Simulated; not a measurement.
A series of calculations on GaN

## 1. A change

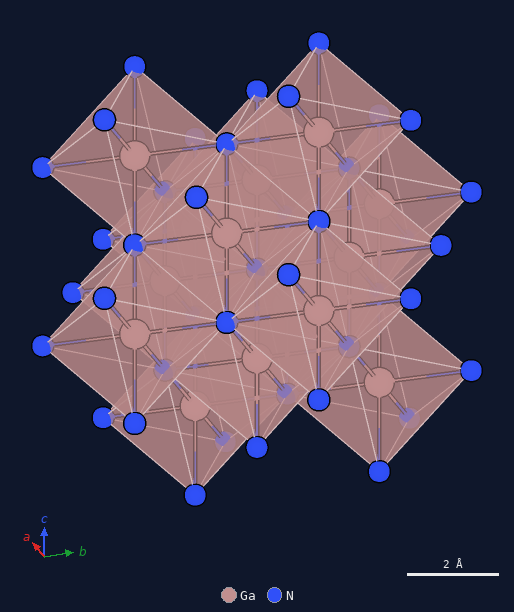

This is a symmetric starting cell of GaN. The picture is a polyhedral view of the conventional cell (4 times the calculation's cell), seen from a free direction. Lengths and directions refer to the drawn axes.

Computed with an electronic-structure code, DFT PBE, scalar-relativistic, plane waves, PAW. Settings: plane-wave cutoff 420 eV; k-point mesh 14 × 14 × 14; occupations gaussian; smearing width 0.05 eV; no spin polarisation.

Change: The cell is strained by −7.9 % along b and −1.9 % across it (volume −11.4 %), the atoms keeping their fractional coordinates. No relaxation follows. The starting cell wasn't computed here and needn't be at equilibrium, so the pressure needn't be due to the change alone.

**What does the calculation give for the changed structure?**

The pressure is 35.1 GPa (not all of it need come from the change, since the unchanged cell can be under pressure at this level too). The principal stresses (compression positive) are 50.1 GPa along b and 27.6 GPa across it. All forces vanish by symmetry. Among the bonded contacts that change: Ga–N 2.135 → 1.966 to 2.094 Å. The space group (tolerance 0.01 Å) goes from Fm-3m (No. 225) to I4/mmm (No. 139).

The changed structure in the same view:

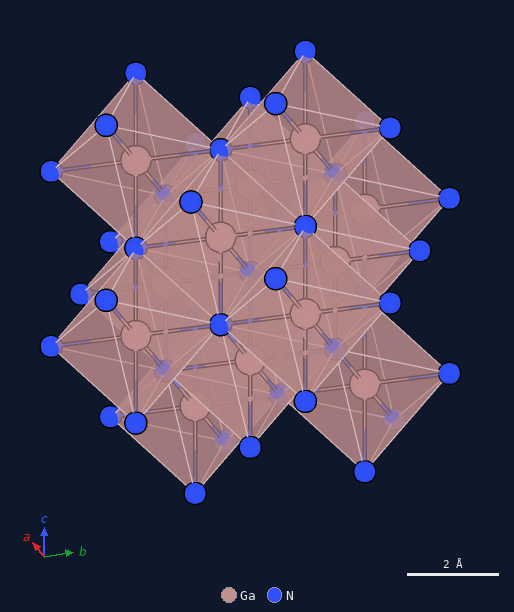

## 2. A change

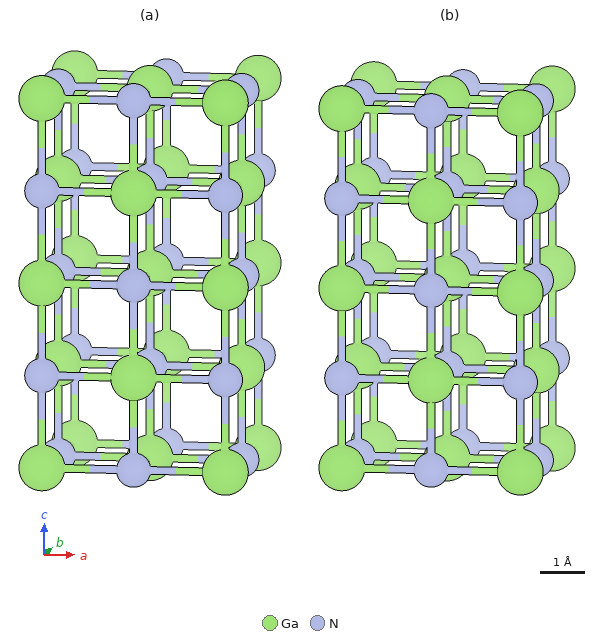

Left: a symmetric starting cell of GaN. Right: the same structure after one change, at the same scale. Style: ball-and-stick. Shown: the conventional cell (4 times the calculation's cell), repeated 1 × 1 × 2 with one cell outlined, slightly off an axis. Lengths and directions refer to the drawn axes.

All numbers below come from an electronic-structure code, DFT PBE, scalar-relativistic, plane waves, PAW. (plane-wave cutoff 420 eV; k-point mesh 14 × 14 × 14; occupations gaussian; smearing width 0.05 eV; no spin polarisation)

What distinguishes the right structure from the left one?

Answer. All lengths are scaled by −2.7 % (volume −8.0 %), the atoms keeping their fractional coordinates. No relaxation follows. The starting cell wasn't computed here and needn't be at equilibrium, so the pressure needn't be due to the change alone.

What does the change do?

Answer. Near-neighbour distances before and after: Ga–N 2.135 → 2.077 Å. The space group stays Fm-3m (No. 225). The pressure is 20.7 GPa (not all of it need come from the change, since the unchanged cell can be under pressure at this level too). All forces vanish by symmetry.

## 3. Distortion

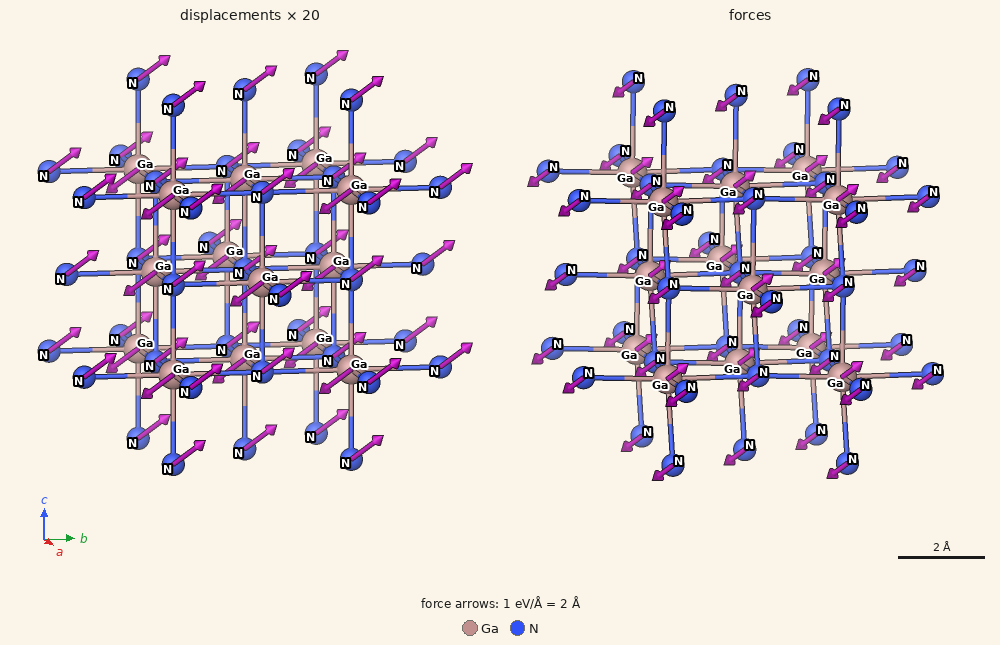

Left: a symmetric starting cell of GaN, with purple arrows for the displacements applied to it (without the part that the change of the cell carries along). Right: the displaced structure with the computed forces. Besides, the cell is strained by −5.6 % along [1 1 1] and +0.4 % across it (volume −4.8 %). The picture is a ball-and-stick view of the conventional cell (4 times the calculation's cell), seen slightly off an axis. Lengths and directions refer to the drawn axes.

Method: DFT PBE, scalar-relativistic, plane waves, PAW. Set-up: plane-wave cutoff 420 eV; k-point mesh 14 × 14 × 14; occupations gaussian; smearing width 0.05 eV; no spin polarisation.

Question: How do the forces relate to the distortion?

Answer: Atoms are displaced by 0.06 Å relative to the cell: Ga 0.06 Å along [−1 −1 −1], N 0.06 Å along [1 1 1]. No relaxation follows. The starting cell wasn't computed here and needn't be at equilibrium, so the pressure needn't be due to the change alone. The pressure is 12.8 GPa (not all of it need come from the change, since the unchanged cell can be under pressure at this level too). The principal stresses (compression positive) are 29.2 GPa along [1 1 1] and 4.6 GPa across it. The largest forces, 0.37 eV/Å, act on Ga and N; on the N atom it points along [−1 −1 −1]. The forces point straight back along the displacements (cosine −1.00). Near-neighbour distances before and after: Ga–N 2.135 → 2.042 to 2.167 Å. The space group (tolerance 0.01 Å) goes from Fm-3m (No. 225) to R3m (No. 160).

Run times: 3 timed runs behind this (PBE single point; inputs of 2 atoms) took 3.9 to 17 s of wall time each, on one thread (processor not recorded). Launch command: `dft run input.yaml --threads 1 --pin off --max-ram 1331MiB --backend cpu --events-out ev --progress --plain --runs-dir out`. The program was a development build.
